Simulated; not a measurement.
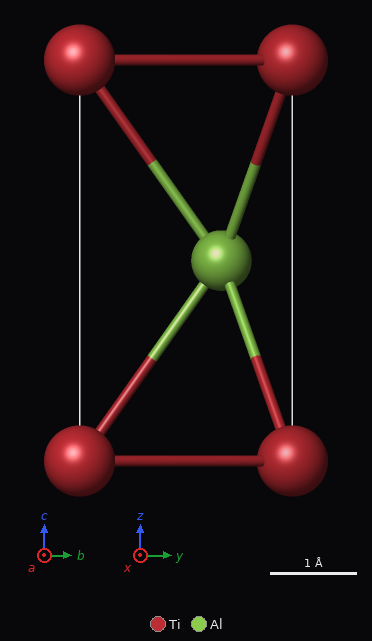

Energy scan for crystalline TiAl (P-6m2), in which the cell is strained along y alone, with the atoms kept at their fractional coordinates. x, y and z are the Cartesian axes of the input. The picture shows the reference cell. Style: ball-and-stick. Shown: the cell of the calculation, along the a axis.

Level of theory: DFT PBEsol, scalar-relativistic, plane waves, PAW. (plane-wave cutoff 420 eV; k-point mesh 18 × 18 × 10; occupations gaussian; smearing width 0.15 eV; no spin polarisation). Energies (free energies at the smearing named) are counted from the cell as listed in its source, which wasn't relaxed.

The input:
```yaml
crystal:
  lattice:
    - [2.8672622327, 0.0, 0.0]
    - [-1.4336311163, 2.4831219328, 0.0]
    - [0.0, 0.0, 4.678083]
  atoms:
    - { symbol: Ti, position: [0.0, 0.0, 0.0] }
    - { symbol: Al, position: [0.3333333333, 0.6666666667, 0.5] }
basis:
  ecutwfc: 420
kpoints:
  mp_grid: { grid: [18, 18, 10] }
hamiltonian:
  xc: pbesol
scf:
  occupations: { method: gaussian, width: 0.15 }
output:
  forces: true
  stress: true
  eigenvalues: true
  write_density: true
  write_potential: true
  elf: true
  volumetric_format: npy
```

Run as
```bash
dft run input.yaml --threads 1 --pin off --max-ram 2560MiB --backend cpu --events-out ev --progress --plain --runs-dir out
```

**Predict the energy profile (the strain: −0.0200, −0.0150, −0.0100, −0.0050, 0.0000, 0.0050, 0.0100, 0.0150, 0.0175, 0.0200).**

```tsv
strain	E − E(ref) (meV/atom)
−0.0200	−1.6
−0.0150	−1.8
−0.0100	−1.6
−0.0050	−1.0
0.0000	0.0
0.0050	1.4
0.0100	3.3
0.0150	5.5
0.0175	6.7
0.0200	8.1
```

The lowest computed point lies at the strain −0.015 (−1.8 meV/atom). The unrelaxed reference is under a pressure of −2.8 GPa, which tilts the curve. The distortion takes the space group from P-6m2 to Amm2. At the strain −0.02 the cell of the drawing goes b 2.867 → 2.824 Å, γ 120.0° → 120.5°.

The computed profile:

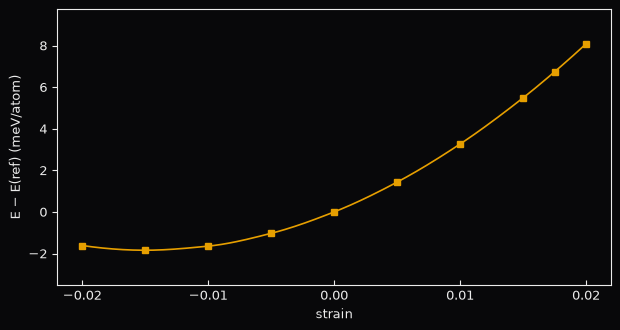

Timing: 10 of the runs behind this (PBEsol single point; inputs of 2 atoms) took 21 to 53 s of wall time each (median 39 s), on one thread of Intel Xeon at 2.5 GHz (Skylake/Cascade Lake). The hosts were shared, so the times are rough. The program was a development build.
